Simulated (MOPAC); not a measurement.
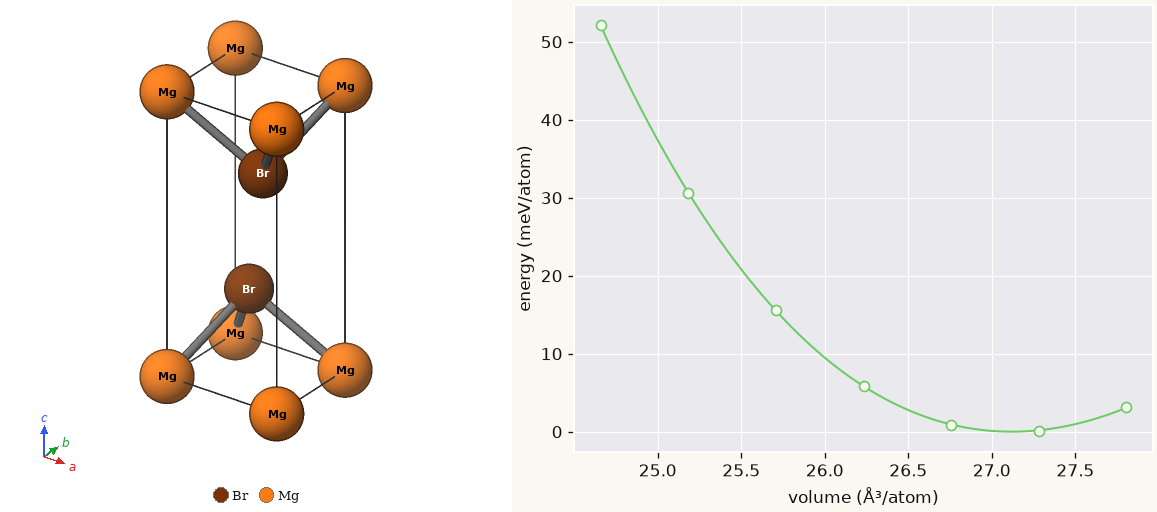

Plotted: energy against volume for MgBr₂, space group P-3m1 (No. 164). The conventional cell is drawn beside the plot.

Structure:
```
Br Mg
1.0
     3.81000    0.00000    0.00000
    -1.90500    3.29956    0.00000
     0.00000    0.00000    6.26000
Br Mg
2 1
Cartesian
  1.9050 1.0999 4.6950
  0.0000 2.1997 1.5650
  0.0000 0.0000 0.0000
```

Computed with MOPAC 23.2.5: tight-binding or semiempirical theory, no spin polarisation; energies at scaled volumes of the given cell, shape and fractions fixed, counted from the fit's minimum, third-order Birch-Murnaghan fit. Level: PM7.

```tsv
setting	value
k mesh	1×1×1
occupations	none
potentials	the method's own minimal valence basis
program settings	supercell 3,3,2
```

This calculation gives: equilibrium volume 27.12 Å³/atom and bulk modulus 59.7 GPa.

Now the level changes from PM7 to PM6-ORG. Predict the effect.

The equilibrium volume rises from 27.12 to 27.46 Å³/atom (+1.3 %) and the bulk modulus falls from 59.7 to 33.9 GPa (−43 %).

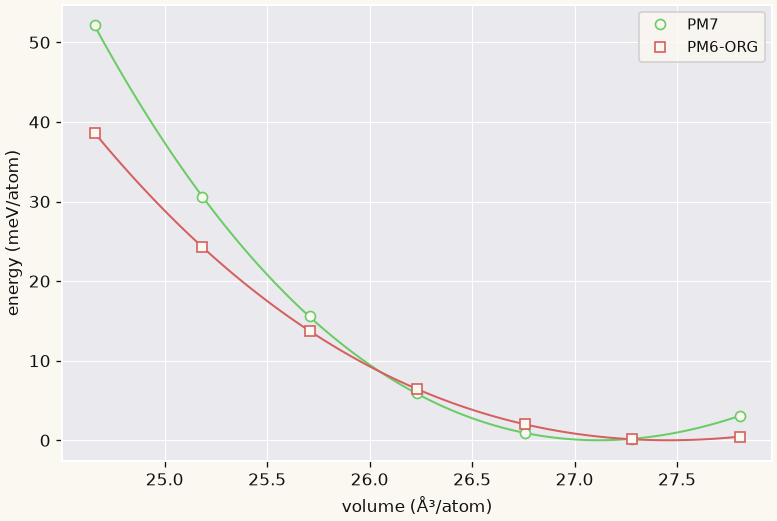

The two results together.

For both, limits of the calculation: gamma point supercell; the atomic fractions, and in a volume scan the shape, are frozen while scaling, which makes layered, chain and framework solids too stiff.

V0 and the bulk modulus come from third-order Birch–Murnaghan fits.

Time and hardware: 16 timed runs behind this took 5 to 40 s of wall time each (median 5.4 s), on one thread of Arm Neoverse V1. Launch command: `mopac MgBr2.mop`. The hosts were shared, so the times are rough.
